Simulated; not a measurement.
**Two runs on Si$_{3}$N$_{4}$**

System: Si$_{3}$N$_{4}$ (14 atoms in the cell).
Method of the first run: DFT PBE, scalar-relativistic, plane waves, PAW, no spin polarisation.

The structure derives from an entry of the Crystallography Open Database. Text and figures count atoms from 1; the logs count them from 0 in places.

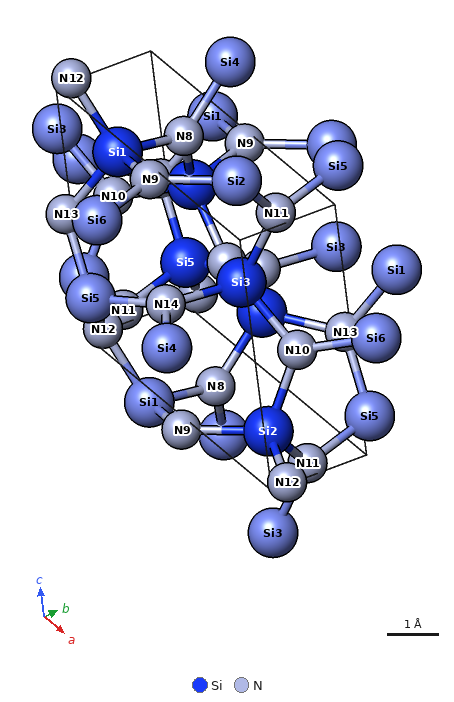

Figure 1. The input geometry (ball-and-stick view of the cell of the calculation, seen slightly off an axis; neighbours outside the cell are drawn fainter; atoms are numbered from 1 in the order of the input).

Input, the first run:
```yaml
crystal:
  lattice:
    - [-3.23735, 3.23735, 3.23735]
    - [3.23735, -3.23735, 3.23735]
    - [3.23735, 3.23735, -3.23735]
  atoms:
    - { symbol: Si, position: [0.25, 0.125, 0.875] }
    - { symbol: Si, position: [0.875, 0.25, 0.125] }
    - { symbol: Si, position: [0.75, 0.375, 0.625] }
    - { symbol: Si, position: [0.625, 0.75, 0.375] }
    - { symbol: Si, position: [0.125, 0.875, 0.25] }
    - { symbol: Si, position: [0.375, 0.625, 0.75] }
    - { symbol: "N", position: [0.5628, 0.5628, 0.5628] }
    - { symbol: "N", position: [0.4372, 0.5, 0.0] }
    - { symbol: "N", position: [0.5, 0.0, 0.9372] }
    - { symbol: "N", position: [0.0, 0.4372, 0.5] }
    - { symbol: "N", position: [0.9372, 0.5, 0.0] }
    - { symbol: "N", position: [0.0628, 0.0628, 0.0628] }
    - { symbol: "N", position: [0.0, 0.9372, 0.5] }
    - { symbol: "N", position: [0.5, 0.0, 0.4372] }
basis:
  ecutwfc: 500
  fft_grid_basis: typed
kpoints:
  mp_grid: { grid: [6, 6, 6] }
hamiltonian:
  xc: pbe
  pseudopotentials: { kind: paw }
scf:
  occupations: { method: gaussian, width: 0.05 }
output:
  forces: true
  stress: true
  eigenvalues: true
  bader: true
  write_density: true
  volumetric_format: npy
  elf: true
```

Command:
```bash
dft run input.yaml --threads 4 --pin off --max-ram 8192MiB --backend cpu --events-out ev --progress --plain --runs-dir out
```

Hardware: 4 threads of Intel Xeon (Granite Rapids), 96 GiB of memory available, shared host.

Output, shortened to warnings, some set-up lines, iterations and results (the first run):
```
Basis set: ecut = 500 eV, 3463 PW (Γ), exchange–correlation on 90×90×90 points (8 copies of the dense FFT grid, shifted against one another)
Symmetry: 24 space group operations
k-points: 16 of 216 (time reversal used)
Initial density: superposition of atomic densities (neutral atoms: chi_scale 0, normalization atom), corrected by the library's trained network
[...]
SCF iter   1: F=—  HF=-6900.444187 eV  |F-HF|=—  |Δ(HF+E_count)|=         —  Δρ=2.60e-3  dr2=4.27e-3  ethr=1.77e-3  ⟨swp⟩=6.8  Hψ=3684  notcnv=0  defer=25
SCF iter   2: F=—  HF=-6900.445407 eV  |F-HF|=—  |Δ(HF+E_count)|=   1.22e-3  Δρ=1.36e-3  dr2=8.72e-4  ethr=6.68e-6  ⟨swp⟩=2.4  Hψ=1345  notcnv=0  defer=43
SCF iter   3: F=—  HF=-6900.445906 eV  |F-HF|=—  |Δ(HF+E_count)|=   4.99e-4  Δρ=3.39e-4  dr2=8.29e-5  ethr=1.36e-6  ⟨swp⟩=2.9  Hψ=1182  notcnv=0  defer=43
SCF iter   4: F=—  HF=-6900.446010 eV  |F-HF|=—  |Δ(HF+E_count)|=   1.03e-4  Δρ=5.71e-5  dr2=1.83e-6  ethr=1.29e-7  ⟨swp⟩=2.0  Hψ=1103  notcnv=0  defer=43
SCF iter   5: F=-6900.446011 eV  HF=-6900.446011 eV  |F-HF|=6.66e-8  |Δ(HF+E_count)|=   1.30e-6  Δρ=9.11e-6  dr2=7.53e-8  ethr=2.87e-9  ⟨swp⟩=3.0  Hψ=1172  notcnv=0  defer=43
SCF iter   6: F=-6900.446011 eV  HF=-6900.446011 eV  |F-HF|=2.42e-9  |Δ(HF+E_count)|=   7.39e-8  Δρ=2.21e-6  dr2=4.41e-9  ethr=1.18e-10  ⟨swp⟩=9.9  Hψ=3305  notcnv=0
SCF 1 converged in 6 iterations: F = -6900.446011 eV  dr2 = 4.41e-9
SCF converged after 6 iterations
Free energy (F): -6900.446011 eV
Harris-Foulkes:  -6900.446011 eV  (|F-HF|=2.42e-9)
Internal energy: -6900.446011 eV  (E = F + TS)
E sigma→0 (E₀):  -6900.446011 eV
Fermi energy:    11.372644 eV
--- Per-component energies (eV) ---
  E_band       = 139.077797
  E_kinetic    = 1348.333309
  E_local      = -1753.272436  (includes V_loc(G=0)·N_el)
  E_nonlocal   = 509.093077
  E_hartree    = 559.912750
  E_xc         = -826.239660
  E_vxc        = -911.340401  (∫ρ·V_xc dr)
  E_paw        = -4099.970659  (= ΣΔE_a)
  E_vpaw       = -173.560313  (= ΣTr[D̂ρ^β])
  E_aug_tail   = 0.000179  (compensation charges beyond the density's cutoff)
  E_ewald      = -2638.302572
  E_smearing   = -0.000000  (= −TS)
  E_closure    = 0.000000  (closes the sum)
  Σ components = -6900.446011   (vs F -6900.446011, Δ=0.00e0)
--- Forces (eV/Å), atoms counted from 1 ---
  atom   1  Si    -0.00000000     0.00000000    -0.00000000
  atom   2  Si     0.00000000     0.00000000     0.00000000
  atom   3  Si    -0.00000000    -0.00000000    -0.00000000
  atom   4  Si    -0.00000000    -0.00000000     0.00000000
  atom   5  Si    -0.00000000    -0.00000000    -0.00000000
  atom   6  Si     0.00000000     0.00000000    -0.00000000
  atom   7  N     -0.01212803    -0.01212803    -0.01212803
  atom   8  N     -0.01212803     0.01212803     0.01212803
  atom   9  N      0.01212803     0.01212803    -0.01212803
  atom  10  N      0.01212803    -0.01212803     0.01212803
  atom  11  N     -0.01212803     0.01212803     0.01212803
  atom  12  N     -0.01212803    -0.01212803    -0.01212803
  atom  13  N      0.01212803    -0.01212803     0.01212803
  atom  14  N      0.01212803     0.01212803    -0.01212803
  max |Σ_I F_I| component: 7.98e-17 eV/Å
--- Stress (GPa, compression-positive) ---
        1.970773       0.000000       0.000000
       -0.000000       1.970773       0.000000
       -0.000000       0.000000       1.970773
  P = ⅓ Tr σ = 1.9708 GPa (19.708 kbar)
--- Bader charges: 14 sites ---
  site symbol  charge [e]  shift [e]
     0     Si      3.1053     0.0119
     1     Si      3.1053     0.0119
     2     Si      3.1054     0.0119
     3     Si      3.1054     0.0119
     4     Si      3.1053     0.0119
     5     Si      3.1054     0.0119
     6      N     -2.3291     0.0089
     7      N     -2.3290     0.0089
     8      N     -2.3290     0.0089
     9      N     -2.3290     0.0089
    10      N     -2.3290     0.0089
    11      N     -2.3290     0.0089
    12      N     -2.3290     0.0089
    13      N     -2.3290     0.0089
  estimated error of the sums over rays = 4.5e-4 e
```

The second run used a changed input.

The two runs side by side:

| quantity | the first run | the second run |
| --- | --- | --- |
| outcome | converged | converged |
| free energy per atom (eV) | −492.8890 | −492.8665 |
| gap on the mesh (eV) | 4.07 | 3.47 |
| pressure (GPa) | 1.97 | 2.60 |
| largest force (eV/Å) | 0.021 | 4.005 |
| SCF iterations | 6 | 6 |
| irreducible k-points | 16 | 112 |
| plane waves at Γ | 3463 | 3463 |
| wall time (shared host) | 30 s | 40 s |

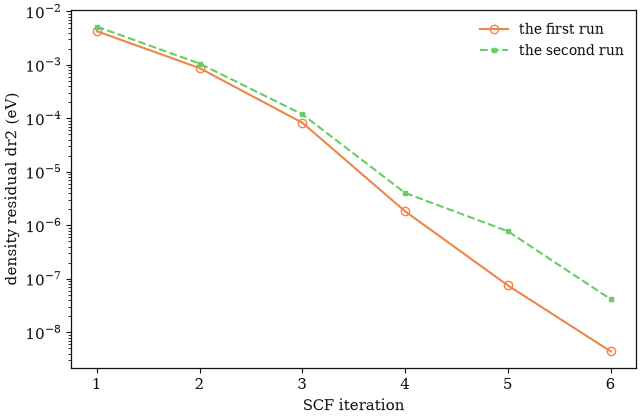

Figure 2. Convergence of the two runs: density residual dr2 against the SCF iteration. The first run takes 6 iterations in all, and the second run takes 6.

Which change of the input explains these differences?

The change (lines with − go, lines with + come):
```diff
-    - { symbol: Si, position: [0.75, 0.375, 0.625] }
+    - { symbol: Si, position: [0.773237318, 0.4057818017, 0.6484113747] }
-  elf: true
```

With the same functional and potentials, the second run lies 22.5 meV per atom higher. The gap on the mesh goes from 4.07 to 3.47 eV. The pressure goes from 1.97 to 2.60 GPa. The largest force goes from 0.021 to 4.005 eV/Å. The number of SCF iterations is the same. The irreducible k-points go from 16 to 112.

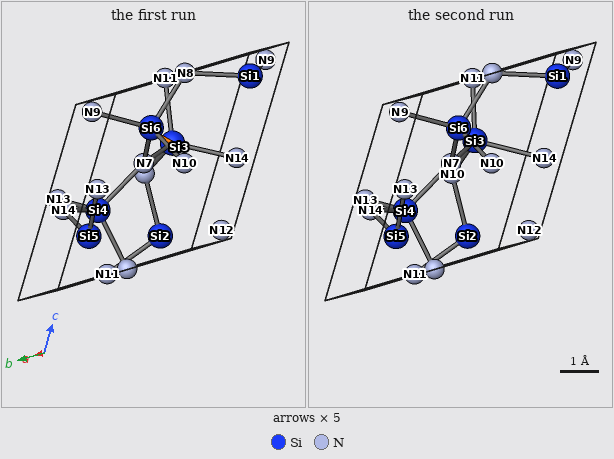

Figure 3. The two input geometries at one scale (ball-and-stick view of the cell of the calculation, seen at an oblique angle). The orange arrows on the first give the shifts of the atoms relative to the cell, magnified 5 times. Si3 moves most: 0.15 Å. N stays in place. The lattice vectors keep their values. Among the contacts that change: Si3–N14 1.752 → 1.897 Å, Si3–N11 1.752 → 1.669 Å, Si3–N10 1.752 → 1.730 Å.

Output, shortened to warnings, some set-up lines, iterations and results (the second run):
```
Basis set: ecut = 500 eV, 3463 PW (Γ), exchange–correlation on 90×90×90 points (8 copies of the dense FFT grid, shifted against one another)
Symmetry: 1 space group operations
k-points: 112 of 216 (time reversal used)
Initial density: superposition of atomic densities (neutral atoms: chi_scale 0, normalization atom), corrected by the library's trained network
[...]
SCF iter   1: F=—  HF=-6900.129390 eV  |F-HF|=—  |Δ(HF+E_count)|=         —  Δρ=2.70e-3  dr2=5.21e-3  ethr=1.77e-3  ⟨swp⟩=6.6  Hψ=25625  notcnv=0  defer=255
SCF iter   2: F=—  HF=-6900.130473 eV  |F-HF|=—  |Δ(HF+E_count)|=   1.08e-3  Δρ=1.43e-3  dr2=1.06e-3  ethr=8.15e-6  ⟨swp⟩=2.5  Hψ=9431  notcnv=0  defer=401
SCF iter   3: F=—  HF=-6900.130959 eV  |F-HF|=—  |Δ(HF+E_count)|=   4.86e-4  Δρ=3.66e-4  dr2=1.19e-4  ethr=1.66e-6  ⟨swp⟩=2.1  Hψ=7962  notcnv=0  defer=23
SCF iter   4: F=—  HF=-6900.130988 eV  |F-HF|=—  |Δ(HF+E_count)|=   2.87e-5  Δρ=7.42e-5  dr2=4.04e-6  ethr=1.86e-7  ⟨swp⟩=2.3  Hψ=7212  notcnv=0  defer=23
SCF iter   5: F=—  HF=-6900.131058 eV  |F-HF|=—  |Δ(HF+E_count)|=   6.99e-5  Δρ=2.52e-5  dr2=7.76e-7  ethr=6.31e-9  ⟨swp⟩=2.0  Hψ=7355  notcnv=0  defer=23
SCF iter   6: F=-6900.131058 eV  HF=-6900.131058 eV  |F-HF|=1.10e-8  |Δ(HF+E_count)|=   9.85e-8  Δρ=6.58e-6  dr2=4.17e-8  ethr=1.56e-10  ⟨swp⟩=7.2  Hψ=22408  notcnv=0
SCF 1 converged in 6 iterations: F = -6900.131058 eV  dr2 = 4.17e-8
SCF converged after 6 iterations
Free energy (F): -6900.131058 eV
Harris-Foulkes:  -6900.131058 eV  (|F-HF|=1.10e-8)
Internal energy: -6900.131058 eV  (E = F + TS)
E sigma→0 (E₀):  -6900.131058 eV
Fermi energy:    11.402079 eV
--- Per-component energies (eV) ---
  E_band       = 138.747449
  E_kinetic    = 1348.668118
  E_local      = -1754.947358  (includes V_loc(G=0)·N_el)
  E_nonlocal   = 509.425907
  E_hartree    = 560.323206
  E_xc         = -826.319397
  E_vxc        = -911.430232  (∫ρ·V_xc dr)
  E_paw        = -4100.027628  (= ΣΔE_a)
  E_vpaw       = -173.619335  (= ΣTr[D̂ρ^β])
  E_aug_tail   = 0.000176  (compensation charges beyond the density's cutoff)
  E_ewald      = -2637.254082
  E_smearing   = -0.000000  (= −TS)
  E_closure    = 0.000000  (closes the sum)
  Σ components = -6900.131058   (vs F -6900.131058, Δ=0.00e0)
--- Forces (eV/Å), atoms counted from 1 ---
  atom   1  Si    -0.13292535     0.04098539     0.19700916
  atom   2  Si    -0.10310889    -0.06160329    -0.44292976
  atom   3  Si    -2.66084195    -1.95102572    -2.27093835
  atom   4  Si     0.63737925    -0.42905288     0.25711909
  atom   5  Si     0.47826438     0.88560678     0.59753807
  atom   6  Si     0.00291729     0.08460173     0.25707653
  atom   7  N      0.21028802     0.00104665     0.13971930
  atom   8  N     -0.12280130    -0.00447401    -0.04405796
  atom   9  N      0.04107770     0.03642191     0.03094113
  atom  10  N      0.07975321     0.23387874     0.55205900
  atom  11  N      0.98866331     1.16845117     0.05188986
  atom  12  N      0.04774624    -0.14362406    -0.02615884
  atom  13  N     -0.02967773    -0.03161174    -0.06971509
  atom  14  N      0.56321894     0.17039715     0.77043223
  max |Σ_I F_I| component: 4.69e-5 eV/Å
--- Stress (GPa, compression-positive) ---
        2.482669       1.068986      -1.515190
        1.068984       4.371095      -0.705874
       -1.515191      -0.705874       0.954660
  P = ⅓ Tr σ = 2.6028 GPa (26.028 kbar)
--- Bader charges: 14 sites ---
  site symbol  charge [e]  shift [e]
     0     Si      3.1053     0.0119
     1     Si      3.1097     0.0118
     2     Si      3.1011     0.0123
     3     Si      3.1024     0.0119
     4     Si      3.1025     0.0119
     5     Si      3.1046     0.0119
     6      N     -2.3368     0.0092
     7      N     -2.3305     0.0089
     8      N     -2.3248     0.0089
     9      N     -2.3332     0.0092
    10      N     -2.3551     0.0092
    11      N     -2.3290     0.0089
    12      N     -2.3304     0.0089
    13      N     -2.2857     0.0086
  estimated error of the sums over rays = 4.8e-4 e
```
